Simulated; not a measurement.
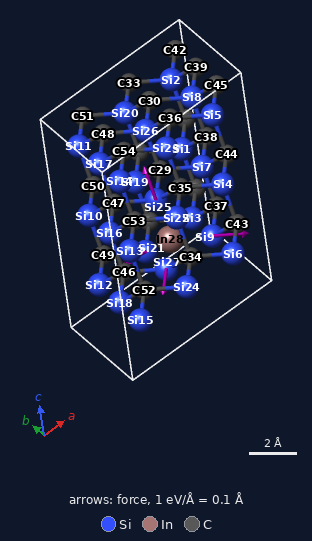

Starting geometry of a defect cell of composition InSi$_{27}$C$_{26}$ (cell charge −1) with the computed forces as purple arrows. A ball-and-stick model of the cell of the calculation (origin shifted), seen slightly off an axis.

Theory: DFT, PBE, plane-wave PAW, default files, scalar-relativistic. Set-up: plane-wave cutoff 420 eV; k-point mesh 3 × 3 × 3; occupations fermi dirac; smearing width 0.01 eV; no spin polarisation; atoms relaxed in a fixed cell; force threshold 0.03 eV/Å; at most 40 steps.

**What follows when this structure is relaxed?**

It isn't relaxed: the largest force vector, on Si atoms, is 16.31 eV/Å. The atoms end up moving mostly along the starting forces (cosine between the two patterns 0.97). Over 4 geometry steps the energy falls by 10.279 eV per cell of the calculation. The largest force component goes from 9.4 to 0.027 eV/Å. The largest moves, 0.39 Å, are those of Si atoms. By element the largest moves are Si 0.39 Å, C 0.07 Å. In stays in place. The cell doesn't change. Near-neighbour distances that change, for instance: Si–Si 3.079 → 3.720 Å, In–Si 1.885 → 2.278 Å, Si–Si 3.079 → 2.767 Å, C–Si 1.885 → 1.837 Å. Among the angles between lasting bonds that change: Si–C–Si 109.5° → 97.1°, C–Si–C 109.5° → 117.7°, C–Si–C 109.5° → 106.1°.

Limits of the set-up: the cell is charged, on a uniform background, and energies carry no finite-size correction.

Time and hardware: the run behind this (54 atoms in its input) took 76 s of wall time on one thread of AMD EPYC 9R45 (Zen 5), with a peak memory of 1.2 GiB. Launch command: `dft run input.yaml --threads 1 --pin off --max-ram 3072MiB --backend cpu --events-out ev --progress --plain --runs-dir out`. The host was shared, so the time is rough. The program was a development build.
